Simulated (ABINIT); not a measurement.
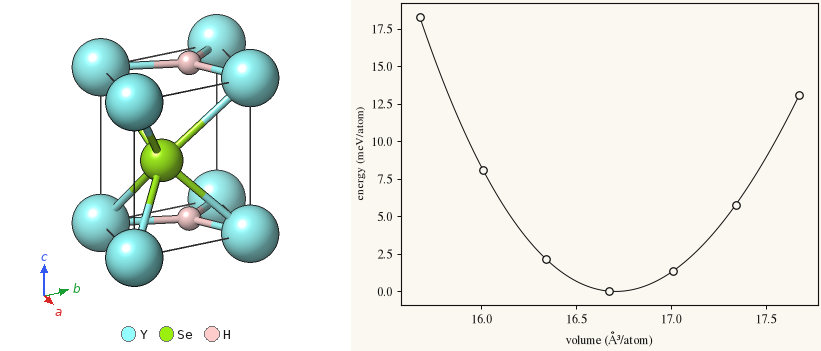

The figure shows the energy against volume for YHSe, space group P-6m2 (No. 187). The conventional cell is drawn beside the plot.

Starting cell:
```xyz
3
Lattice="3.8409 0.0000 0.0000 -1.9205 3.3263 0.0000 0.0000 0.0000 3.9155" Properties=species:S:1:pos:R:3 pbc="T T T"
Y     0.0000    0.0000    0.0000
Se    1.9205    1.1088    1.9578
H     0.0000    2.2176    0.0000
```

Calculation (ABINIT 10.8.3): plane-wave DFT, no spin polarisation; energies at scaled volumes of the given cell, shape and fractions fixed, counted from the fit's minimum, third-order Birch-Murnaghan fit. Level: PBE.

```csv
setting,value
k mesh,8×8×7
occupations,Fermi–Dirac
smearing width,0.05 eV
potentials,JTH PAW PBE v2.0
wave cutoff,680.3 eV
program settings,ecut fine grid 1278.94 eV
```

From this curve and the settings, what does the calculation give for the pressure at the same points?

The pressure falls from 5.98 GPa at volume 15.67 Å³/atom to −4.13 GPa at 17.68 Å³/atom, and changes sign near 16.71 Å³/atom.

```tsv
volume (Å³/atom)	pressure (GPa)
15.67	5.98
16.01	3.83
16.34	1.90
16.68	0.16
17.01	-1.42
17.34	-2.84
17.68	-4.13
```

Keep in mind: pressures at fixed basis lie under the slope of the energies; the atomic fractions, and in a volume scan the shape, are frozen while scaling, which makes layered, chain and framework solids too stiff.

The PBE equation of state behind this (3 atoms in its input) took 2.8 min on one thread of Arm Neoverse V2. The command was `abinit run.abi > log 2>&1`. The host was shared, so the time is rough.
